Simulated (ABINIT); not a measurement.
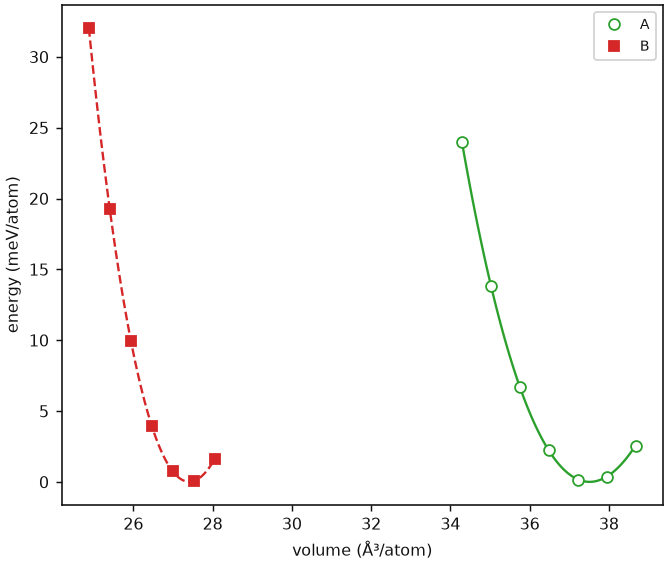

The figure compares two calculations of the energy against volume, each curve from its own zero. The first is for CaHg, space group Pm-3m (No. 221).

The cell holds 2 atoms.

How it was computed, with ABINIT 10.8.3: plane-wave DFT, no spin polarisation; energies at scaled volumes of the given cell, shape and fractions fixed, counted from the fit's minimum, third-order Birch-Murnaghan fit. Level: PBE.

```tsv
setting	value
k mesh	7×7×7
occupations	Fermi–Dirac
smearing width	0.05 eV
potentials	JTH PAW PBE v2.0
wave cutoff	517 eV
program settings	ecut fine grid 1034.03 eV
```

In the second, Ca is replaced by Ba on all its sites, which gives BaHg in the same structure.

Q: Which of A and B is the second calculation, and what did the change do?

A: A. The equilibrium volume rises from 27.41 to 37.51 Å³/atom (+37 %) and the bulk modulus falls from 36.0 to 24.1 GPa (−33 %).

For CaHg, limits of the calculation: pressures at fixed basis lie under the slope of the energies; spin-orbit coupling left out, heavy elements.

For BaHg, limits of the calculation: jth ba apart from other sets; pressures at fixed basis lie under the slope of the energies; spin-orbit coupling left out, heavy elements.

V0 and the bulk modulus come from third-order Birch–Murnaghan fits.

Time and hardware: of two timed runs behind this (PBE equation of state; inputs of 2 atoms), the shorter took 1.7 min of wall time and the longer 1.9 min, on one thread of Arm Neoverse V1 or Arm Neoverse V2. Launch command: `abinit run.abi > log 2>&1`. The hosts were shared with other jobs, which can slow a run.
